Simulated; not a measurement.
## Energy of AlN along a shift of atoms along one path

System: AlN (P2₁/c, 8 atoms in the cell).
Method: DFT LDA, scalar-relativistic, plane waves, PAW, PAW set soft_1, no spin polarisation.

The 5 runs differ only in the geometry, by a shift of atoms along one path in a fixed cell. The shift s is measured from run 3: Al3 moves along the Cartesian direction (−1.00, 0.00, 0.00), and Al1, Al2, Al4, N5, N6, N7 and N8 with it in fixed proportion. The structure derives from a Materials Project entry.

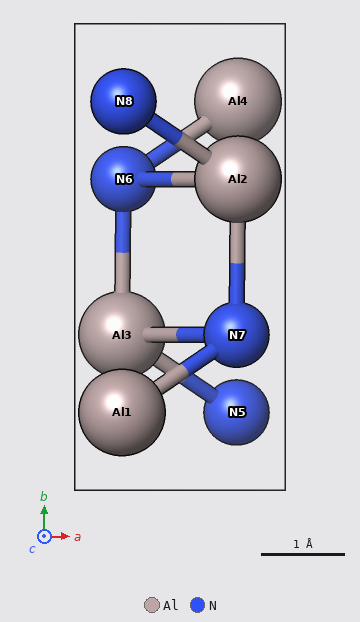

Figure 1. The structure of run 3 (ball-and-stick view of the cell of the calculation, set on other vectors, along the c axis; atoms are numbered from 1 in the order of the input). An atom can appear more than once, as a periodic image.

**Input of run 3**
```yaml
crystal:
  lattice:
    - [-3.2758593877, 0.0, 0.0]
    - [0.0, 0.0, -4.1006874301]
    - [0.0, -5.6739548979, 0.0]
  atoms:
    - { symbol: Al, position: [0.5228337029, 0.2985284488, 0.1666666667] }
    - { symbol: Al, position: [0.9771662971, 0.2014715512, 0.6666666667] }
    - { symbol: Al, position: [1.0228337029, 0.7985284488, 0.3333333333] }
    - { symbol: Al, position: [0.4771662971, 0.7014715512, 0.8333333333] }
    - { symbol: "N", position: [0.5222186584, 0.7537918346, 0.1666666667] }
    - { symbol: "N", position: [0.9777813416, 0.7462081654, 0.6666666667] }
    - { symbol: "N", position: [1.0222186584, 0.2537918346, 0.3333333333] }
    - { symbol: "N", position: [0.4777813416, 0.2462081654, 0.8333333333] }
basis:
  ecutwfc: 520.0
kpoints:
  mp_grid: { grid: [8, 6, 4] }
hamiltonian:
  xc: lda
  pseudopotentials: { kind: paw, paw: { folder: soft_1 } }
scf:
  occupations: { method: gaussian, width: 0.05 }
output:
  forces: true
  stress: true
  eigenvalues: true
```

Command:
```bash
dft run input.yaml --threads 2 --pin off --max-ram 4096MiB --backend cpu --events-out ev --progress --plain --runs-dir out
```

Lattice vectors (Å) and fractional positions of run 3:
```
  -3.275859    0.000000    0.000000
   0.000000    0.000000   -4.100687
   0.000000   -5.673955    0.000000
Al  0.522834  0.298528  0.166667
Al  0.977166  0.201472  0.666667
Al  1.022834  0.798528  0.333333
Al  0.477166  0.701472  0.833333
N   0.522219  0.753792  0.166667
N   0.977781  0.746208  0.666667
N   1.022219  0.253792  0.333333
N   0.477781  0.246208  0.833333
```

Run 2 differs from it as follows:
```diff
-    - { symbol: Al, position: [0.5228337029, 0.2985284488, 0.1666666667] }
-    - { symbol: Al, position: [0.9771662971, 0.2014715512, 0.6666666667] }
-    - { symbol: Al, position: [1.0228337029, 0.7985284488, 0.3333333333] }
-    - { symbol: Al, position: [0.4771662971, 0.7014715512, 0.8333333333] }
-    - { symbol: "N", position: [0.5222186584, 0.7537918346, 0.1666666667] }
-    - { symbol: "N", position: [0.9777813416, 0.7462081654, 0.6666666667] }
-    - { symbol: "N", position: [1.0222186584, 0.2537918346, 0.3333333333] }
-    - { symbol: "N", position: [0.4777813416, 0.2462081654, 0.8333333333] }
+    - { symbol: Al, position: [0.5114168514, 0.2985284488, 0.1666666667] }
+    - { symbol: Al, position: [0.9885831486, 0.2014715512, 0.6666666667] }
+    - { symbol: Al, position: [1.0114168514, 0.7985284488, 0.3333333333] }
+    - { symbol: Al, position: [0.4885831486, 0.7014715512, 0.8333333333] }
+    - { symbol: "N", position: [0.5111093292, 0.7537918346, 0.1666666667] }
+    - { symbol: "N", position: [0.9888906708, 0.7462081654, 0.6666666667] }
+    - { symbol: "N", position: [1.0111093292, 0.2537918346, 0.3333333333] }
+    - { symbol: "N", position: [0.4888906708, 0.2462081654, 0.8333333333] }
```

**Results, with one run withheld**

| run | shift s of Al3 (Å) | free energy per atom, from the lowest run given (meV) | pressure (GPa) | gap on the mesh (eV) | force along the path (eV/Å) |
| --- | --- | --- | --- | --- | --- |
| 1 | −0.0748 | 0.00 | 4.47 | 3.59 | 0.000 |
| 2 | −0.0374 | ? | ? | ? | ? |
| 3 | 0.0000 | 5.57 | 4.14 | 3.57 | −1.199 |
| 4 | 0.0748 | 22.68 | 3.19 | 3.52 | −2.480 |
| 5 | 0.1122 | 35.85 | 2.52 | 3.48 | −3.159 |

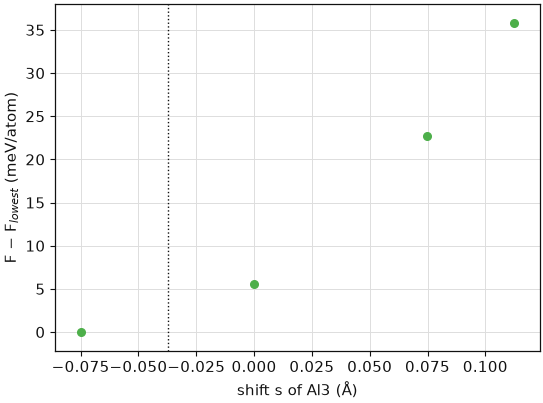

Figure 2. Free energy per atom of the runs given; the dotted line marks run 2.

What should run 2 give?

A quadratic polynomial in the coordinate, fitted to the 4 runs given, misses them by at most 0.09 meV per atom. With x = s − 0.0280, it reads F = 10.594 + 210.92 x + 1050.9 x² (meV per atom). At run 2 it gives 1.29 meV per atom, and the run itself gives 1.38. The slope of the fit gives a force −dF/ds of −0.588 eV/Å along the path (summed over the atoms that move), and the printed forces give −0.593 eV/Å. The fit has its minimum at s = −0.0724 Å. The gap on the mesh goes, without turning, from 3.59 eV in run 1 to 3.48 eV in run 5; run 2 has 3.59 eV. These are gaps of this functional on this mesh, which can miss the band edges; they aren't the measured gap.

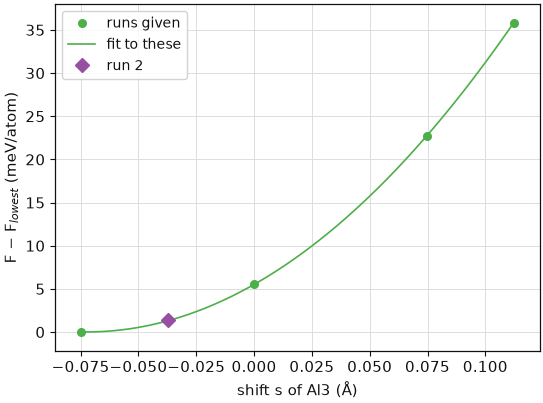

Figure 3. The fit and the withheld run.

**Output, shortened to warnings, some set-up lines, iterations and results (run 2)**
```
Warning: [file] the record states the generating functional pbe (its physics header spells it `PBE`), which answers neither for hamiltonian.xc's functional nor for the lda family's — results may be inconsistent (PPs are generated against a specific XC)
Warning: [file] the record states the generating functional pbe (its physics header spells it `PBE`), which answers neither for hamiltonian.xc's functional nor for the lda family's — results may be inconsistent (PPs are generated against a specific XC)
Basis set: ecut = 520 eV, 2055 PW (Γ)
Symmetry: 4 space group operations
k-points: 78 of 192
Initial density: superposition of atomic densities (chi_scale 0.1, normalization cell, long waves kept (reshape's long-wave potential 0.00 eV rms))
[...]
SCF iter   1: F=—  HF=-3564.226990 eV  |F-HF|=—  |Δ(HF+E_count)|=         —  Δρ=1.40e-1  dr2=1.80e1  ethr=3.10e-3  ⟨swp⟩=7.1  Hψ=10079  notcnv=0
SCF iter   2: F=—  HF=-3558.328579 eV  |F-HF|=—  |Δ(HF+E_count)|=    5.90e0  Δρ=3.51e-2  dr2=6.52e-1  ethr=3.10e-3  ⟨swp⟩=3.0  Hψ=4410  notcnv=0  defer=289
SCF iter   3: F=—  HF=-3558.066834 eV  |F-HF|=—  |Δ(HF+E_count)|=   2.62e-1  Δρ=1.32e-2  dr2=7.53e-2  ethr=2.04e-3  ⟨swp⟩=1.1  Hψ=2106  notcnv=0  defer=288
SCF iter   4: F=—  HF=-3558.034792 eV  |F-HF|=—  |Δ(HF+E_count)|=   3.20e-2  Δρ=5.31e-4  dr2=1.31e-4  ethr=2.35e-4  ⟨swp⟩=2.4  Hψ=2225  notcnv=0  defer=288
SCF iter   5: F=—  HF=-3558.034780 eV  |F-HF|=—  |Δ(HF+E_count)|=   1.21e-5  Δρ=7.75e-5  dr2=2.81e-6  ethr=4.08e-7  ⟨swp⟩=2.0  Hψ=2790  notcnv=0  defer=210
SCF iter   6: F=—  HF=-3558.034779 eV  |F-HF|=—  |Δ(HF+E_count)|=   4.35e-7  Δρ=1.48e-5  dr2=8.88e-8  ethr=3.13e-10  ⟨swp⟩=12.7  Hψ=10279  notcnv=0
SCF iter   7: F=-3558.034779 eV  HF=-3558.034779 eV  |F-HF|=7.89e-10  |Δ(HF+E_count)|=   2.68e-8  Δρ=1.78e-6  dr2=1.55e-9  ethr=2.77e-10  ⟨swp⟩=2.1  Hψ=5930  notcnv=0
SCF 1 converged in 7 iterations: F = -3558.034779 eV  dr2 = 1.55e-9
SCF converged after 7 iterations
Free energy (F): -3558.034779 eV
Harris-Foulkes:  -3558.034779 eV  (|F-HF|=7.89e-10)
Internal energy: -3558.034779 eV  (E = F + TS)
E sigma→0 (E₀):  -3558.034779 eV
Fermi energy:    10.867671 eV
--- Per-component energies (eV) ---
  E_band       = 83.878165
  E_kinetic    = 636.830643
  E_local      = -808.246491  (includes V_loc(G=0)·N_el)
  E_nonlocal   = 185.670278
  E_hartree    = 301.837103
  E_xc         = -395.735758
  E_vxc        = -431.618027  (∫ρ·V_xc dr)
  E_paw        = -2258.653542  (= ΣΔE_a)
  E_vpaw       = -102.432746  (= ΣTr[D̂ρ^β])
  E_aug_tail   = -0.000136  (compensation charges beyond the density's cutoff)
  E_ewald      = -1220.279919
  E_core_change = 0.543042  (= ΣΔE_core)
  E_smearing   = -0.000000  (= −TS)
  E_closure    = -0.000000  (closes the sum)
  Σ components = -3558.034779   (vs F -3558.034779, Δ=0.00e0)
--- Forces (eV/Å), atoms counted from 1 ---
  atom   1  Al     0.08833385    -0.51366819     1.90166524
  atom   2  Al    -0.08833385    -0.51366819    -1.90166524
  atom   3  Al     0.08833385     0.51366819     1.90166524
  atom   4  Al    -0.08833385     0.51366819    -1.90166524
  atom   5  N      0.06162208     0.09929248    -0.27644074
  atom   6  N     -0.06162208     0.09929248     0.27644074
  atom   7  N      0.06162208    -0.09929248    -0.27644074
  atom   8  N     -0.06162208    -0.09929248     0.27644074
  max |Σ_I F_I| component: 2.78e-16 eV/Å
--- Stress (GPa, compression-positive) ---
       -2.325968       0.000000      -0.471316
        0.000000       0.037892       0.000000
       -0.471316       0.000000      15.458618
  P = ⅓ Tr σ = 4.3902 GPa (43.902 kbar)
```

The program warns: the PAW datasets were made with another functional.

Time and hardware: 5 timed runs behind this (LDA single point; inputs of 8 atoms) needed 9.3 to 12 s of wall time each (median 12 s), on 2 threads of Arm Neoverse N1. The hosts were shared, and the program was a development build.
